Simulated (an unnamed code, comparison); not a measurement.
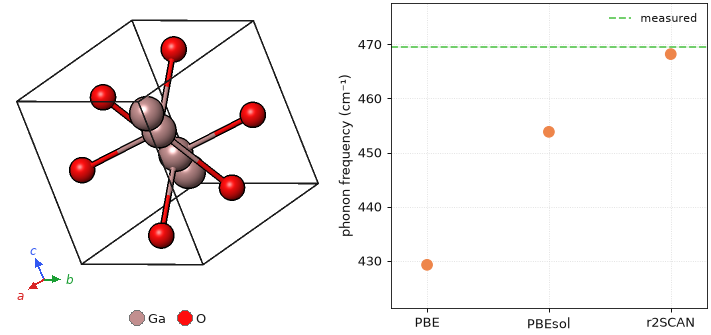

The figure shows the phonon frequency (Eu no.3) by several levels of theory beside the measured value for Ga₂O₃ (alpha, corundum), space group R-3c (No. 167). The cell is drawn beside the plot.

The given structure:
```
CELL_PARAMETERS angstrom
2.49973 1.44322 4.50032
-2.49973 1.44322 4.50032
0.00000 -2.88643 4.50032
ATOMIC_POSITIONS crystal
Ga 0.35596 0.35596 0.35596
Ga 0.14404 0.14404 0.14404
Ga 0.64404 0.64404 0.64404
Ga 0.85596 0.85596 0.85596
O 0.55260 0.94740 0.25000
O 0.25000 0.55260 0.94740
O 0.94740 0.25000 0.55260
O 0.44740 0.05260 0.75000
O 0.75000 0.44740 0.05260
O 0.05260 0.75000 0.44740
```

Computed with the unnamed code: density functional and related methods for the ideal system with static nuclei, beside a published experiment.

| setting | value |
| --- | --- |
| measurement temperature | 300 K |

The measurement: infrared spectroscopic ellipsometry; epitaxial films on m-plane and c-plane sapphire.

Settings: PBE: 420 eV, k mesh 9×9×9, own relaxed cell; PBEsol: 420 eV, k mesh 6×6×6, own relaxed cell; r2SCAN: 500 eV, k mesh 6×6×6, own relaxed cell.

Where a cell is printed it is the start; the values come from the cell relaxed at the level named.

What is the measured value?

The measured value is 469.5 ± 0.1 cm⁻¹.

Which level comes nearest, and how far is each from the measurement?

Nearest: r2SCAN. From nearest to farthest: r2SCAN 468.2 (−0.3 %); PBEsol 453.8 (−3.3 %); PBE 429.3 (−8.6 %) (values in cm⁻¹).

Do the levels err to one side?

All levels lie below the measurement.

Keep in mind: about the measurement and the calculation: same mode; the paper's Eu-2 is the third Eu level counted upwards; runs made as convergence tests (coarser mesh, lower cutoff, thinner slab) are left out here.

Notes kept with the whole set of runs made for this paper; some concern runs or levels that aren't shown here:
- Warning in the output of PBE, coarse k mesh gamma on 3×3×3: WARN: field response: ε∞ stands inside a basis, on 6×6×6 points; the force constants stand on the 3×3×3 k-mesh, whose period is 10.74 times the interband length at k = (0.0000, 0.0000, 0.0000), direct gap 2.636 eV, under 14: take them and everything formed from them as unconverged, and compare with a denser kpoints.mp_grid
- The levels marked 'coarse k mesh' or 'cutoff lowered' are unconverged on purpose, to show what the saving costs.
- The runs used are flagged as follows: the k mesh is coarse for the response to a field (PBE, coarse k mesh gamma on 3×3×3).
- A check of the database entry that serves as start cell says: measured hot, at 773 K. It is no reference to that extent; relaxed levels don't depend on it.
- Finished on this crystal but giving none of the quantities compared: PBEsol+SOC, G0W0 on PBE, dielectric-dependent PBE0, r2SCANh.

Cost: 12 of the runs behind this (unnamed code) needed 10 s to 38 min of wall time each (median 1.9 min), on 1 to 4 threads of various AMD EPYC, Arm Neoverse and Intel Xeon processors. Of these: PBEsol cell relaxation (10 atoms), 10 s on 4 threads; r2SCAN cell relaxation (10 atoms), 12 s on 4 threads; PBE cell relaxation (2 runs, 10 atoms), 10 to 34 s each on 1 to 4 threads; r2SCAN phonon run, 7.7 min on 4 threads; PBEsol phonon run, 8.7 min on 4 threads; PBE phonon run (2 runs), 3.3 to 38 min each on 1 to 4 threads. Launch command of the longest: `dft run input.yaml --threads 4 --pin off --max-ram 10240MiB --backend cpu --events-out ev --progress --plain --runs-dir out`. The times give a sense of scale, and aren't a controlled comparison. The hosts were shared, so the times are rough. The unnamed code was a development build.
